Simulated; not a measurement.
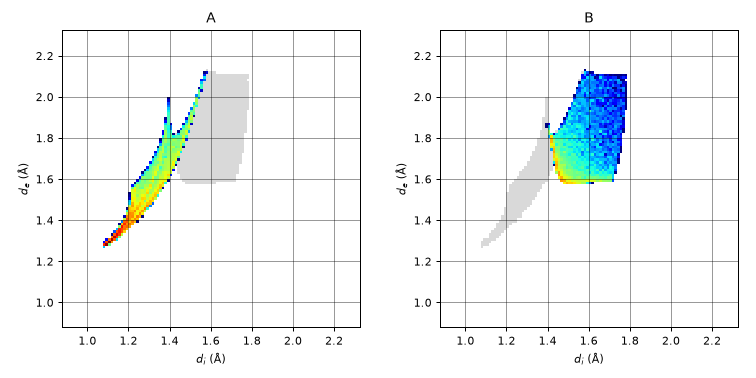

Fingerprint plots of the Hirshfeld surface computed for one Si2 unit (covalently bonded non-metal atoms) in YSi2Rh2 (I4/mmm, No. 139), each panel colouring one kind of contact over the whole plot in grey. The kinds are Si···Rh, Si···Y, in shuffled order.

The surface is where the fragment's share of the procrystal density (the sum of the densities of spherically averaged neutral Hartree-Fock atoms) equals one half. d_i and d_e are the distances from the surface to the nearest nucleus inside and outside. From Rb on the atoms have core potentials, so only their outer electrons count.

Source of the atomic positions: coordinates from a relaxation with DFT LDA, scalar-relativistic, plane waves, PAW.

```
Y Si Rh
1.0
     3.98433    0.00000    0.00000
     0.00000    3.98433    0.00000
     0.00000    0.00000    9.84689
Y Si Rh
2 4 4
Direct
  0.00000 0.00000 0.00000
  0.50000 0.50000 0.50000
  0.00000 0.00000 0.37819
  0.50000 0.50000 0.12181
  0.50000 0.50000 0.87819
  0.00000 0.00000 0.62181
  0.00000 0.50000 0.25000
  0.50000 0.00000 0.25000
  0.50000 0.00000 0.75000
  0.00000 0.50000 0.75000
```

> Which panel shows which contact, and what share of the surface does each take?

A: Si···Rh, 64 % of the area, smallest d_i + d_e about 2.4 Å. B: Si···Y, 36 % of the area, smallest d_i + d_e about 3.1 Å.

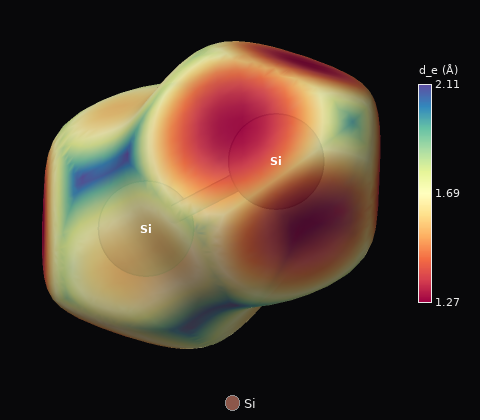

Hirshfeld surface computed for one Si2 unit (covalently bonded non-metal atoms) in YSi₂Rh₂ (I4/mmm, No. 139), coloured by d_e.

Timing: the LDA cell relaxation behind this (5 atoms in its input) took 2.9 min of wall time on one thread of Arm Neoverse V1. Launch command: `dft run input.yaml --threads 1 --pin off --max-ram 2560MiB --backend cpu --events-out ev --progress --plain --runs-dir out`. The host was shared, so the time is rough. The program was a development build.
